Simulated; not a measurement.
```cif
data_structure
_symmetry_space_group_name_H-M 'P 1'
_symmetry_Int_Tables_number 1
_cell_length_a 8.4341
_cell_length_b 8.4341
_cell_length_c 14.8713
_cell_angle_alpha 90.000
_cell_angle_beta 90.000
_cell_angle_gamma 120.000
_cell_volume 916.12
loop_
_atom_site_label
_atom_site_type_symbol
_atom_site_fract_x
_atom_site_fract_y
_atom_site_fract_z
_atom_site_occupancy
Mn1 Mn 0.33333 0.66667 0.75000 1
W1 W 0.18869 0.23579 0.75000 1
W2 W 0.04710 0.81131 0.75000 1
W3 W 0.62026 0.52401 0.75000 1
W4 W 0.47599 0.09624 0.75000 1
W5 W 0.90376 0.37974 0.75000 1
W6 W 0.76421 0.95290 0.75000 1
W7 W 0.52379 0.90474 0.25000 1
W8 W 0.38095 0.47621 0.25000 1
W9 W 0.23810 0.04762 0.25000 1
W10 W 0.80952 0.76190 0.25000 1
W11 W 0.66667 0.33333 0.25000 1
W12 W 0.09526 0.61905 0.25000 1
W13 W 0.95238 0.19048 0.25000 1
S1 S 0.33333 0.66667 0.35566 1
S2 S 0.19048 0.23810 0.35565 1
S3 S 0.04762 0.80952 0.35565 1
S4 S 0.61904 0.52381 0.35565 1
S5 S 0.47619 0.09523 0.35565 1
S6 S 0.90477 0.38096 0.35565 1
S7 S 0.76190 0.95238 0.35565 1
S8 S 0.51663 0.89500 0.85115 1
S9 S 0.37837 0.48337 0.85115 1
S10 S 0.23921 0.04823 0.85615 1
S11 S 0.80902 0.76079 0.85615 1
S12 S 0.66667 0.33333 0.85605 1
S13 S 0.10500 0.62163 0.85115 1
S14 S 0.95177 0.19098 0.85615 1
S15 S 0.33333 0.66667 0.14434 1
S16 S 0.19048 0.23810 0.14435 1
S17 S 0.04762 0.80952 0.14435 1
S18 S 0.61904 0.52381 0.14435 1
S19 S 0.47619 0.09523 0.14435 1
S20 S 0.90477 0.38096 0.14435 1
S21 S 0.76190 0.95238 0.14435 1
S22 S 0.51663 0.89500 0.64885 1
S23 S 0.37837 0.48337 0.64885 1
S24 S 0.23921 0.04823 0.64385 1
S25 S 0.80902 0.76079 0.64385 1
S26 S 0.66667 0.33333 0.64395 1
S27 S 0.10500 0.62163 0.64885 1
S28 S 0.95177 0.19098 0.64385 1
```

Spin-polarised.

All numbers below come from DFT PBE, scalar-relativistic, plane waves, PAW.

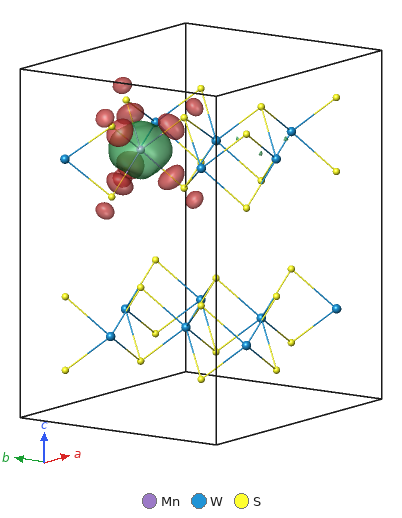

MnW₁₃S₂₈ (cell with a defect). Isosurfaces of the spin density at +0.01 (green) and −0.01 e/Å³ (red), seen at an oblique angle. Sticks mark near contacts.

In a PAW calculation such maps are meaningful between the atoms, not at the nuclei.

Where is the spin, and how is it ordered?

Answer. The spin density sits on Mn: +1.1 μB in one cell of 42 atoms: a single local moment. The cell of the calculation (42 atoms) carries 1.0 μB of net spin moment.

Run time: a run of the PBE relaxation behind this (42 atoms in its input) needed 6.5 min of wall time on 4 threads of Arm Neoverse V1, with a peak memory of 4.2 GiB. Command: `dft run input.yaml --threads 4 --pin off --max-ram 6144MiB --backend cpu --events-out ev --progress --plain --runs-dir out`. The host was shared with other jobs. The program was a development build.
